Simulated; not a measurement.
# Zr₇GeO₁₆: one change and its effect

System: Zr₇GeO₁₆ (defect cell, 24 atoms in the cell, total charge +1).
Method of run A: DFT PBE, scalar-relativistic, plane waves, PAW, spin-polarised.

The structure derives from a Materials Project entry. Text and figures count atoms from 1; the logs count them from 0 in places.

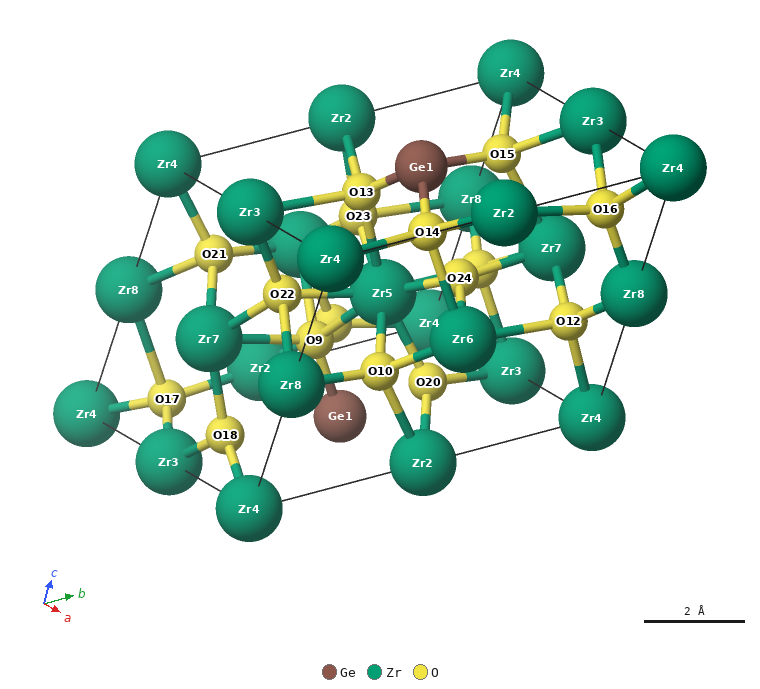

Figure 1. The starting structure (ball-and-stick view of the cell of the calculation, seen slightly off an axis; atoms are numbered from 1 in the order of the input). An atom can appear more than once, as a periodic image.

## Input, run A
```yaml
crystal:
  lattice:
    - [-5.1158283576, -5.1158283576, 0.0]
    - [-5.1158283576, 0.0, -5.1158283576]
    - [0.0, -5.1158283576, -5.1158283576]
  atoms:
    - { symbol: Ge, position: [0.5012644568, 0.4949406102, 0.0024501554], spin: 0.111 }
    - { symbol: Zr, position: [0.9981633366, 0.501245804, 0.0036369659] }
    - { symbol: Zr, position: [0.5049470455, 0.9941050216, 0.0039882117] }
    - { symbol: Zr, position: [0.9978448243, 0.9942019174, 0.0039921904] }
    - { symbol: Zr, position: [0.5047303321, 0.5012229034, 0.497127445] }
    - { symbol: Zr, position: [0.9980768699, 0.501202692, 0.4969745952] }
    - { symbol: Zr, position: [0.5047940062, 0.9941934599, 0.4969267605] }
    - { symbol: Zr, position: [1.0011559686, 0.9979113097, 0.5003463767] }
    - { symbol: O, position: [0.4019825978, 0.3953720493, 0.3078016299], spin: 0.111 }
    - { symbol: O, position: [0.8892374785, 0.3346888859, 0.3880244498] }
    - { symbol: O, position: [0.3381004612, 0.8857934131, 0.3881907643] }
    - { symbol: O, position: [0.8890023376, 0.8856996106, 0.3879039222] }
    - { symbol: O, position: [0.4000260839, 0.3923730606, 0.8980549113], spin: 0.111 }
    - { symbol: O, position: [0.8104889122, 0.3910342945, 0.8976681155], spin: 0.111 }
    - { symbol: O, position: [0.3961633599, 0.8029719336, 0.9022398984], spin: 0.111 }
    - { symbol: O, position: [0.8891276629, 0.8855838303, 0.8372189922] }
    - { symbol: O, position: [0.146281482, 0.1425303153, 0.0660910213] }
    - { symbol: O, position: [0.6490946302, 0.0559118661, 0.1440302431], spin: 0.111 }
    - { symbol: O, position: [0.0586018572, 0.6478440835, 0.1505841758], spin: 0.111 }
    - { symbol: O, position: [0.6549845369, 0.6441929553, 0.1439600385], spin: 0.111 }
    - { symbol: O, position: [0.1461493541, 0.1427141948, 0.6453211246] }
    - { symbol: O, position: [0.5673165863, 0.1424358358, 0.6451936143] }
    - { symbol: O, position: [0.1460674164, 0.5637653825, 0.6450246559] }
    - { symbol: O, position: [0.6507932301, 0.6399437468, 0.5604934793], spin: 0.111 }
  host:
    lattice:
      - [0.0, 2.5579141788, 2.5579141788]
      - [2.5579141788, 0.0, 2.5579141788]
      - [2.5579141788, 2.5579141788, 0.0]
    atoms:
      - { symbol: Zr, position: [0.0, 0.0, 0.0] }
      - { symbol: O, position: [0.25, 0.25, 0.25] }
      - { symbol: O, position: [0.75, 0.75, 0.75] }
total_charge: 1
basis:
  ecutwfc: 420
  xc_grid: 2
kpoints:
  mp_grid: { grid: [2, 2, 2], shift: [0.0, 0.0, 0.0] }
hamiltonian:
  xc: pbe
scf:
  occupations: { method: gaussian, width: 0.01 }
output:
  forces: true
  stress: false
  eigenvalues: true
  populations: true
  charged_corrections:
    defect_position: [0.5, 0.5, 0.0]
    epsilon: [[48.3206, 0.0, 0.0], [0.0, 48.3206, 0.0], [0.0, 0.0, 48.3206]]
  write_density: true
  write_potential: true
  elf: true
  volumetric_format: npy
magnetization:
  spin_polarized: true
relax:
  adjacent_minimum: "off"
  f_tol: 0.025
  max_steps: 45
```

Launched with:
```bash
dft run input.yaml --threads 4 --pin off --max-ram 10240MiB --backend cpu --events-out ev --progress --plain --runs-dir out
```

Hardware: 4 threads of AMD EPYC (Zen 5), 32 GiB of memory available, shared host.

## Output, shortened to warnings, some set-up lines, iterations and results (run A)
```
Basis set: ecut = 420 eV, 5209 PW (Γ), exchange–correlation on 100×100×100 points (8 copies of the dense FFT grid, shifted against one another)
Symmetry: 1 space group operations
k-points: 8
Initial density: superposition of atomic densities (chi_scale 0.1, normalization cell, long waves kept (reshape's long-wave potential 0.08 eV rms))
[...]
SCF iter   1: F=—  HF=-42696.245430 eV  |F-HF|=—  |Δ(HF+E_count)|=         —  Δρ=3.86e-2 (↑3.68e-2 ↓3.86e-2)  dr2=2.26e1  dr2_m=4.02e-2  M=1.000 μB ∫|m|=1.095 μB  β_m=0.30  …
SCF iter   2: F=—  HF=-42696.024103 eV  |F-HF|=—  |Δ(HF+E_count)|=   2.21e-1  Δρ=2.33e-2 (↑2.30e-2 ↓2.33e-2)  dr2=7.62e0  dr2_m=2.57e-2  M=1.000 μB ∫|m|=1.096 μB  β_m=0.47  …
SCF iter   3: F=—  HF=-42705.282411 eV  |F-HF|=—  |Δ(HF+E_count)|=    9.26e0  Δρ=1.24e-2 (↑1.21e-2 ↓1.24e-2)  dr2=1.61e0  dr2_m=6.49e-3  M=1.000 μB ∫|m|=1.125 μB  β_m=0.70  …
SCF iter   4: F=—  HF=-42707.893321 eV  |F-HF|=—  |Δ(HF+E_count)|=    2.61e0  Δρ=8.75e-3 (↑4.07e-3 ↓8.75e-3)  dr2=5.34e-1  dr2_m=4.06e-2  M=1.000 μB ∫|m|=1.180 μB  β_m=0.85  …
SCF iter   5: F=—  HF=-42707.898648 eV  |F-HF|=—  |Δ(HF+E_count)|=   5.33e-3  Δρ=7.35e-3 (↑3.49e-3 ↓7.35e-3)  dr2=2.18e-1  dr2_m=2.42e-2  M=1.000 μB ∫|m|=1.182 μB  β_m=0.73  …
[... 37 lines ...]
relax step   3: F+E_penalty+E_count = -42707.94694379 eV  Δ(F+E_penalty+E_count) = -1.122e-2 eV  max|allowed force component| = 1.132e-2 eV/Å  Δτ_max = 0.0177 Å  (11 SCF …
SCF iter   1: F=—  HF=-42707.946944 eV  |F-HF|=—  |Δ(HF+E_count)|=         —  Δρ=7.66e-7 (↑2.61e-7 ↓7.66e-7)  dr2=2.06e-9  dr2_m=3.05e-10  M=1.000 μB ∫|m|=1.178 μB  β_m=0.65  …
SCF iter   2: F=-42707.946944 eV  HF=-42707.946944 eV  |F-HF|=1.60e-10  |Δ(HF+E_count)|=   1.03e-9  Δρ=4.21e-7 (↑2.74e-7 ↓4.21e-7)  dr2=7.72e-10  dr2_m=9.62e-11  M=1.000 μB …
SCF 4 converged in 2 iterations: F = -42707.946944 eV  dr2 = 7.72e-10
relax step   4: F+E_penalty+E_count = -42707.94694380 eV  Δ(F+E_penalty+E_count) = -1.433e-8 eV  max|allowed force component| = 1.129e-2 eV/Å  Δτ_max = 0.0000 Å  (2 SCF …
SCF converged after 2 iterations
Magnetization: 1.0000 μB (97.0000 up, 96.0000 down)
Absolute magnetization: 1.1782 μB (∫|ρ↑−ρ↓|, with the PAW one-centre terms)
Spin contamination: 0.0018 ħ² per cell (⟨S²⟩ above its minimum at these occupations)
Per-site moments (μB) at R_I (Å): [(-0.001860817097867252, 0.749877716828306), (-0.005472524474222265, 0.866419901505766), (-0.005473277171626657, 0.8659786473619734), (-0.005445096724241358, 0.8664015049915302), (-0.005464797428400318, 0.8663595319564005), (-0.00546327350000102, …
Free energy (F): -42707.946944 eV
Harris-Foulkes:  -42707.946944 eV  (|F-HF|=1.60e-10)
Internal energy: -42707.945989 eV  (E = F + TS)
E sigma→0 (E₀):  -42707.946466 eV
Entropy (-TS):   -0.000955 eV (-0.040 meV/atom)
Fermi energy:    10.834607 eV
--- Per-component energies (eV) ---
  E_band       = -638.817871
  E_kinetic    = 5249.501901
  E_local      = -11139.578257  (includes V_loc(G=0)·N_el)
  E_nonlocal   = 1718.328249
  E_hartree    = 3944.044016
  E_xc         = -2392.630687
  E_vxc        = -2914.309130  (∫ρ·V_xc dr)
  E_paw        = -25221.430696  (= ΣΔE_a)
  E_vpaw       = -1440.888469  (= ΣTr[D̂ρ^β])
  E_aug_tail   = 0.039729  (compensation charges beyond the density's cutoff)
  E_ewald      = -14866.220244
  E_smearing   = -0.000955  (= −TS)
  E_closure    = 0.000000  (closes the sum)
  E_deformation_potential = 20.597778  (in the stress; not in F)
  Σ components = -42707.946944   (vs F -42707.946944, Δ=0.00e0)
--- Forces (eV/Å), atoms counted from 1 ---
  atom   1  Ge     0.00027618     0.00241890     0.00093856
  atom   2  Zr    -0.00046634    -0.00222315    -0.00552694
  atom   3  Zr     0.00021180    -0.00510923    -0.00063367
  atom   4  Zr     0.00728727     0.00113379    -0.00189647
  atom   5  Zr    -0.00618803    -0.00014719    -0.00208327
  atom   6  Zr     0.00122836     0.00788887    -0.00125119
  atom   7  Zr    -0.00340455    -0.00217834     0.01040514
[...]
```

Run B used a changed input.

## The two runs side by side

```csv
quantity,run A,run B
outcome,converged,converged
free energy per atom (eV),−1779.4978,−1778.4183
gap on the mesh (eV),0.00,0.00
net moment of the cell (μB),1.00,0.75
absolute moment of the cell (μB),1.18,0.81
largest force (eV/Å),0.017,0.006
SCF iterations,39,74
irreducible k-points,8,8
wall time (shared host),19 s,32 s
```

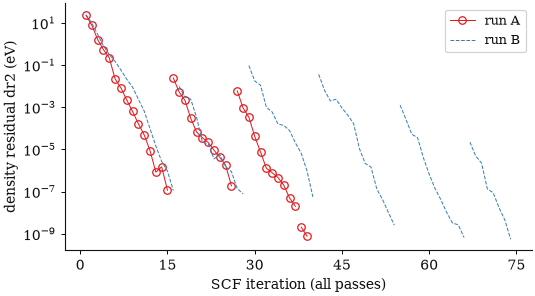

Figure 2. Convergence of the two runs: density residual dr2 against the SCF iteration. A break in a curve parts two SCF passes. Run A takes 39 iterations in all, and run B takes 74.

Which change of the input explains these differences?

The change (lines with − go, lines with + come):
```diff
-total_charge: 1
+total_charge: -1
```

The total energies belong to different systems, so their difference says nothing on which is more stable or more accurate. The net moment of the cell goes from 1.00 to 0.75 μB. A charged cell is computed with a uniform neutralising background, so its energy and pressure depend on the cell and aren't those of a real crystal. The SCF takes 74 iterations over all geometry steps against 39. On the same kind of shared host run B took about 1.7 times as long.

## Output, shortened to warnings, some set-up lines, iterations and results (run B)
```
Basis set: ecut = 420 eV, 5209 PW (Γ), exchange–correlation on 100×100×100 points (8 copies of the dense FFT grid, shifted against one another)
Symmetry: 1 space group operations
k-points: 8
Initial density: superposition of atomic densities (chi_scale 0.1, normalization cell, long waves kept (reshape's long-wave potential 0.08 eV rms))
[...]
SCF iter   1: F=—  HF=-42668.073336 eV  |F-HF|=—  |Δ(HF+E_count)|=         —  Δρ=3.66e-2 (↑3.66e-2 ↓3.26e-2)  dr2=2.42e1  dr2_m=5.32e-2  M=0.131 μB ∫|m|=0.334 μB  β_m=0.30  …
SCF iter   2: F=—  HF=-42669.659499 eV  |F-HF|=—  |Δ(HF+E_count)|=    1.59e0  Δρ=2.26e-2 (↑2.26e-2 ↓2.17e-2)  dr2=9.66e0  dr2_m=3.16e-2  M=0.185 μB ∫|m|=0.248 μB  β_m=0.49  …
SCF iter   3: F=—  HF=-42679.683741 eV  |F-HF|=—  |Δ(HF+E_count)|=    1.00e1  Δρ=1.33e-2 (↑1.22e-2 ↓1.33e-2)  dr2=2.83e0  dr2_m=7.37e-3  M=0.128 μB ∫|m|=0.158 μB  β_m=0.65  …
SCF iter   4: F=—  HF=-42682.046938 eV  |F-HF|=—  |Δ(HF+E_count)|=    2.36e0  Δρ=7.26e-3 (↑7.26e-3 ↓6.67e-3)  dr2=7.99e-1  dr2_m=1.24e-3  M=0.000 μB ∫|m|=0.042 μB  β_m=0.68  …
SCF iter   5: F=—  HF=-42681.819218 eV  |F-HF|=—  |Δ(HF+E_count)|=   2.28e-1  Δρ=4.30e-3 (↑4.30e-3 ↓4.17e-3)  dr2=3.13e-1  dr2_m=9.43e-4  M=0.169 μB ∫|m|=0.174 μB  β_m=0.72  …
[... 76 lines ...]
SCF iter   6: F=-42682.038912 eV  HF=-42682.038912 eV  |F-HF|=5.37e-9  |Δ(HF+E_count)|=   1.83e-8  Δρ=1.71e-6 (↑1.71e-6 ↓1.06e-6)  dr2=1.75e-8  dr2_m=2.07e-9  M=0.750 μB …
SCF iter   7: F=-42682.038912 eV  HF=-42682.038912 eV  |F-HF|=2.42e-9  |Δ(HF+E_count)|=   5.34e-9  Δρ=8.34e-7 (↑8.34e-7 ↓4.07e-7)  dr2=4.48e-9  dr2_m=4.57e-10  M=0.750 μB …
SCF iter   8: F=-42682.038912 eV  HF=-42682.038912 eV  |F-HF|=2.04e-10  |Δ(HF+E_count)|=  4.07e-10  Δρ=2.87e-7 (↑2.87e-7 ↓1.97e-7)  dr2=5.50e-10  dr2_m=7.32e-11  M=0.750 μB …
SCF 6 converged in 8 iterations: F = -42682.038912 eV  dr2 = 5.50e-10
relax step   6: F+E_penalty+E_count = -42682.03891218 eV  Δ(F+E_penalty+E_count) = -7.505e-5 eV  max|allowed force component| = 5.635e-3 eV/Å  Δτ_max = 0.0015 Å  (8 SCF …
SCF converged after 8 iterations
Magnetization: 0.7500 μB (97.8750 up, 97.1250 down)
Absolute magnetization: 0.8099 μB (∫|ρ↑−ρ↓|, with the PAW one-centre terms)
Spin contamination: 0.0013 ħ² per cell (⟨S²⟩ above its minimum at these occupations)
Per-site moments (μB) at R_I (Å): [(-5.233015301480292e-5, 0.7480477197950388), (0.06022004765004173, 0.8623888915859667), (0.03024676605716756, 0.8618837240519922), (0.06983438968365144, 0.8630550383157539), (0.07043627510582073, 0.8630054071733972), (0.031902922941925184, 0.8617474067625158), …
Free energy (F): -42682.038912 eV
Harris-Foulkes:  -42682.038912 eV  (|F-HF|=2.04e-10)
Internal energy: -42682.038680 eV  (E = F + TS)
E sigma→0 (E₀):  -42682.038796 eV
Entropy (-TS):   -0.000232 eV (-0.010 meV/atom)
Fermi energy:    15.088151 eV
--- Per-component energies (eV) ---
  E_band       = -603.809449
  E_kinetic    = 5298.601277
  E_local      = -11177.716700  (includes V_loc(G=0)·N_el)
  E_nonlocal   = 1728.517847
  E_hartree    = 3969.631402
  E_xc         = -2414.891472
  E_vxc        = -2943.746030  (∫ρ·V_xc dr)
  E_paw        = -25228.322869  (= ΣΔE_a)
  E_vpaw       = -1448.768756  (= ΣTr[D̂ρ^β])
  E_aug_tail   = 0.040062  (compensation charges beyond the density's cutoff)
  E_ewald      = -14857.898227
  E_smearing   = -0.000232  (= −TS)
  E_closure    = -0.000000  (closes the sum)
  E_deformation_potential = -20.597778  (in the stress; not in F)
  Σ components = -42682.038912   (vs F -42682.038912, Δ=0.00e0)
--- Forces (eV/Å), atoms counted from 1 ---
  atom   1  Ge     0.00318660     0.00139529    -0.00201125
  atom   2  Zr     0.00138041    -0.00128664    -0.00269672
  atom   3  Zr     0.00103117    -0.00292277     0.00034667
  atom   4  Zr     0.00519939    -0.00092045    -0.00117960
  atom   5  Zr    -0.00060502     0.00014670     0.00035647
  atom   6  Zr    -0.00143693     0.00265068     0.00092470
[...]
```

For both runs: The cell is charged and computed with a neutralising background, so its energy and pressure depend on the cell and aren't those of a real crystal. The k-point mesh may be coarse for a cell of this size, so the results may not be converged.
